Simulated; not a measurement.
# Calculations on GeSe and related structures

Part 1: Relaxation

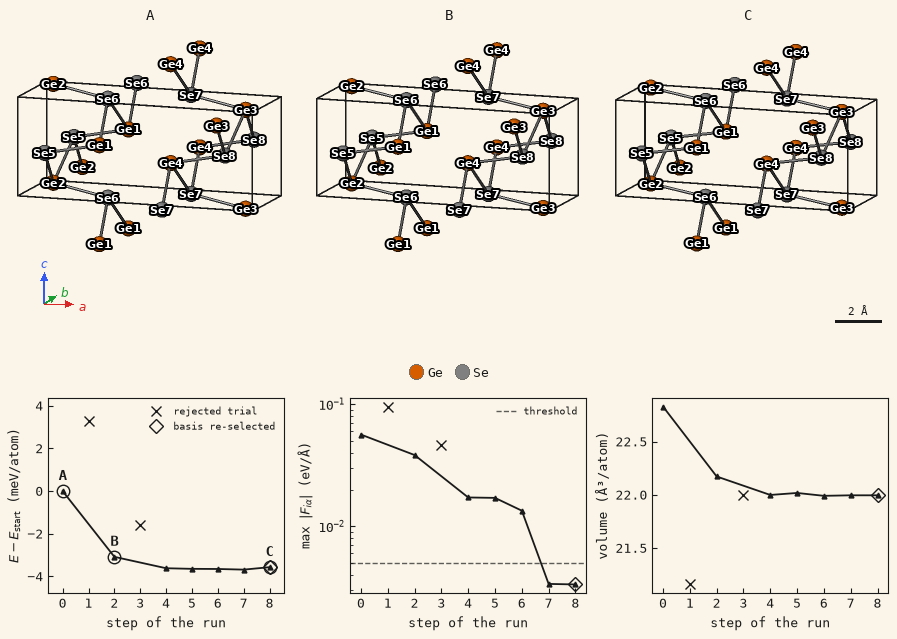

Frames of a relaxation of a crystal of GeSe (set up in Pnma), marked on the history of the run. A ball-and-stick model of the cell of the calculation, seen slightly off an axis.

These are results of DFT PBEsol, scalar-relativistic, plane waves, PAW, not measurements. Settings: plane-wave cutoff 420 eV; k-point mesh 4 × 8 × 6; occupations gaussian; smearing width 0.02 eV; no spin polarisation; cell and atoms relaxed; force threshold 0.005 eV/Å; at most 80 steps.

Describe the path.

Answer. After 5 accepted moves (8 points after the start) the energy has fallen by 3.6 meV per atom. The largest force component goes from 0.056 to 0.0033 eV/Å. Pressure: −0.72 GPa at the start and 0.01 GPa at the end. The line search rejected the trial steps at points 1, 3 of the run, counted from 0. At 1 point the geometry stayed and the basis and grid were re-selected for the new cell (energy shift of 0.1 meV per atom at most each time). The largest moves relative to the cell, 0.044 Å, are those of Se5, Se6, Se7 and Se8. Se5 goes roughly along [−1 0 3]. By element the largest moves are Se 0.044 Å, Ge 0.028 Å. Cell: a 10.833 → 10.714 Å (−1.1 %), b 3.836 → 3.854 Å (+0.5 %), c 4.395 → 4.262 Å (−3.0 %). Volume −3.6 %. Some distances before and after: Ge1–Se6 2.576 → 2.586 Å. The space group stays Pnma (No. 62). The run took 2.1 min on 2 threads of Intel(R) Xeon(R) 6975P-C (Granite Rapids), with other jobs on the host, peak memory 0.9 GiB. Energy changes below include the shifts from bases selected anew. From step 0 to 2: Ge atoms move most (0.03 Å), volume −2.9 %, energy −3.1 meV per atom. From step 2 to 8: Se atoms move most (0.03 Å), volume −0.8 %, energy −0.5 meV per atom.

```tsv
step	E − E(0), meV/atom	largest force component, eV/Å	pressure, GPa	volume, Å³/atom	note
0	0.00	0.0564	-0.72	22.829	
1	3.26	0.0955	1.71	21.158	rejected
2	-3.08	0.0384	-0.03	22.173	
3	-1.59	0.0467	-0.19	21.997	rejected
4	-3.62	0.0172	0.09	21.999	
5	-3.64	0.0171	-0.06	22.018	
6	-3.65	0.0134	-0.02	21.991	
7	-3.68	0.0034	0.01	21.996	
8	-3.57	0.0033	0.01	21.996	same geometry, new basis
```

Limits of the set-up: without a dispersion correction the spacing of layers or molecules that only dispersion holds together is unreliable.

Part 2: Relaxation

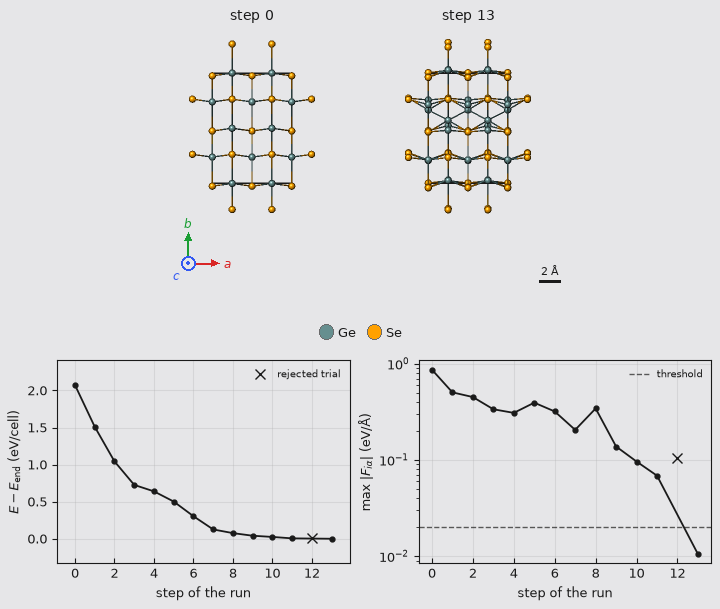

First and last geometry of a relaxation of a slab of composition Ge6Se5 (cut from the Pnma phase), with the history of the run. Style: ball-and-stick. Shown: the 2 × 1 repeat of the cell, outlined in the plane, without the vacuum (origin shifted), along the c axis.

Case: (0 0 1) slab, atoms relaxed. The slab is the (0 0 1) face of GeSe.

The calculation used an electronic-structure code, DFT PBEsol, scalar-relativistic, plane waves, PAW.

Input file:
```yaml
crystal:
  lattice:
    - [3.8543821091, 0.0, 0.0]
    - [0.0, 10.7114879443, 0.0]
    - [0.0, 0.0, 26.8893566553]
  atoms:
    - { symbol: Ge, position: [0.75, 0.1192736146, 0.2789207677] }
    - { symbol: Ge, position: [0.75, 0.6192736146, 0.3243301582] }
    - { symbol: Se, position: [0.75, 0.8557849363, 0.340317191] }
    - { symbol: Se, position: [0.25, 0.1442150637, 0.3422835497] }
    - { symbol: Ge, position: [0.25, 0.3807263854, 0.3582705825] }
    - { symbol: Ge, position: [0.25, 0.8807263854, 0.403679973] }
    - { symbol: Se, position: [0.25, 0.6442150637, 0.4196670058] }
    - { symbol: Se, position: [0.75, 0.3557849363, 0.4216333645] }
    - { symbol: Ge, position: [0.75, 0.1192736146, 0.4376203973] }
    - { symbol: Ge, position: [0.75, 0.6192736146, 0.4830297879] }
    - { symbol: Se, position: [0.75, 0.8557849363, 0.4990168206] }
    - { symbol: Se, position: [0.25, 0.1442150637, 0.5009831794] }
    - { symbol: Ge, position: [0.25, 0.3807263854, 0.5169702121] }
    - { symbol: Ge, position: [0.25, 0.8807263854, 0.5623796027] }
    - { symbol: Se, position: [0.25, 0.6442150637, 0.5783666355] }
    - { symbol: Se, position: [0.75, 0.3557849363, 0.5803329942] }
    - { symbol: Ge, position: [0.75, 0.1192736146, 0.596320027] }
    - { symbol: Ge, position: [0.75, 0.6192736146, 0.6417294175] }
    - { symbol: Se, position: [0.75, 0.8557849363, 0.6577164503] }
    - { symbol: Se, position: [0.25, 0.1442150637, 0.659682809] }
    - { symbol: Ge, position: [0.25, 0.3807263854, 0.6756698418] }
    - { symbol: Ge, position: [0.25, 0.8807263854, 0.7210792323] }
basis:
  ecutwfc: 420
kpoints:
  mp_grid: { grid: [9, 4, 1] }
hamiltonian:
  xc: pbesol
scf:
  occupations: { method: gaussian, width: 0.05 }
output:
  forces: true
  eigenvalues: true
  write_density: true
  write_potential: true
  elf: true
  volumetric_format: npy
relax:
  adjacent_minimum: "off"
  f_tol: 0.02
  max_steps: 60
efield:
  axis: 3
  dipole_correction: true
  ramp_width: 0.04
```

Run as
```bash
dft run input.yaml --threads 2 --pin off --max-ram 5120MiB --backend cpu --events-out ev --progress --plain --runs-dir out
```

**What do the curves and the structures tell?**

It converged. The largest moves relative to the structure's centre, 0.80 Å, are those of Ge10 and Ge13. Ge13 goes at 78° to the normal (+c side). Largest moves by element: Ge 0.80 Å, Se 0.68 Å. The lattice vectors keep their values. Among the contacts that change: Ge10–Ge13 3.328 → 2.496 Å, Ge13–Se15 3.270 → 2.536 Å, Ge1–Se3 3.270 → 2.586 Å, Ge10–Se11 2.570 → 3.234 Å. New near contacts form, among them: Ge10–Ge13 (3.33 → 2.50 Å). Bond angles that change, for instance: Ge1–Se4–Ge5 102.2° → 111.4°, Se16–Ge17–Se20 90.5° → 82.7°, Se4–Ge5–Se8 90.5° → 84.4°. The energy falls by 2.073 eV per cell of the calculation in 12 accepted moves (13 points after the start). The largest force component goes from 0.87 to 0.011 eV/Å. The line search rejected the trial step at point 12 of the run, counted from 0.

```tsv
step	E − E(0), meV/atom	largest force component, eV/Å	note
0	0.00	0.8662	
1	-25.57	0.5040	
2	-46.80	0.4503	
3	-61.22	0.3363	
4	-65.18	0.3083	
5	-71.42	0.3937	
6	-80.41	0.3191	
7	-88.53	0.2053	
8	-90.79	0.3427	
9	-92.38	0.1379	
10	-93.12	0.0963	
11	-94.00	0.0686	
12	-93.90	0.1056	rejected
13	-94.23	0.0105
```

Part 3: A change

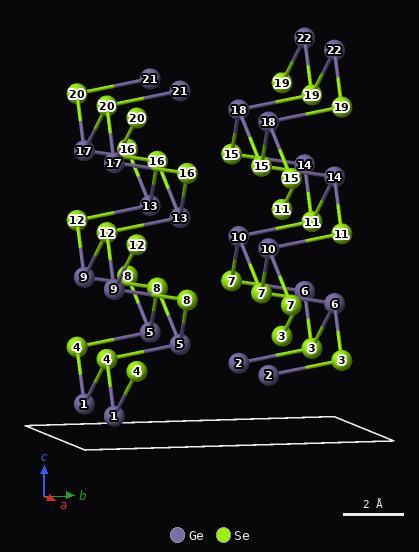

The starting point is a (0 0 1) slab of GeSe as cut from the relaxed bulk. Style: ball-and-stick. Shown: the 2 × 1 repeat of the cell, outlined in the plane, without the vacuum, slightly off an axis.

These are results of DFT PBEsol, scalar-relativistic, plane waves, PAW, not measurements. Settings: plane-wave cutoff 420 eV; occupations gaussian; no spin polarisation. The k-mesh is chosen for each cell (4×10×8, 9×4×1). Smearing widths differ between the runs.

Now this is done to it. The atoms of the slab are relaxed at the bulk's in-plane cell.

> What is the effect?

The slab isn't stoichiometric; relaxing it gains 0.403 J/m². The top spacing, between the Ge and Ge planes, goes from 1.22 to 1.15 Å (−5.9 %), the bottom one (Ge to Ge) from 1.22 to 1.15 Å (−5.9 %). The lattice vectors keep their values. The largest moves relative to the structure's centre, 0.80 Å, are those of Ge10 and Ge13. Ge13 goes at 78° to the normal (+c side). By element the largest moves are Ge 0.80 Å, Se 0.68 Å. Some distances before and after: Ge–Ge 3.328 → 2.496 Å, Ge–Se 3.270 → 2.536 to 2.838 Å, Ge–Se 2.570 → 2.654 to 3.234 Å, Ge–Se 3.218 → 2.601 Å. New contacts form: Ge10–Ge13 (3.33 → 2.50 Å), Ge13–Se15 (3.27 → 2.54 Å), Ge1–Se3 (3.27 → 2.59 Å).

The changed structure in the same view:

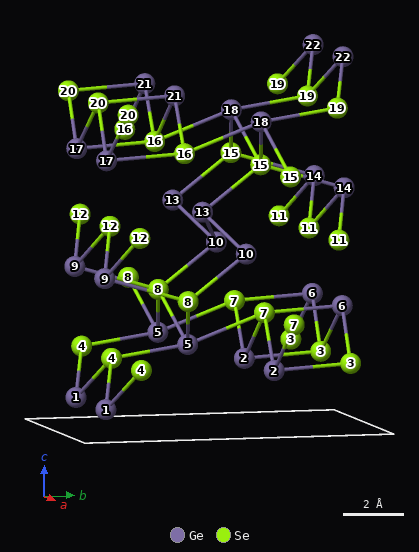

Limits of the set-up: without a dispersion correction the spacing of layers or molecules that only dispersion holds together is unreliable.
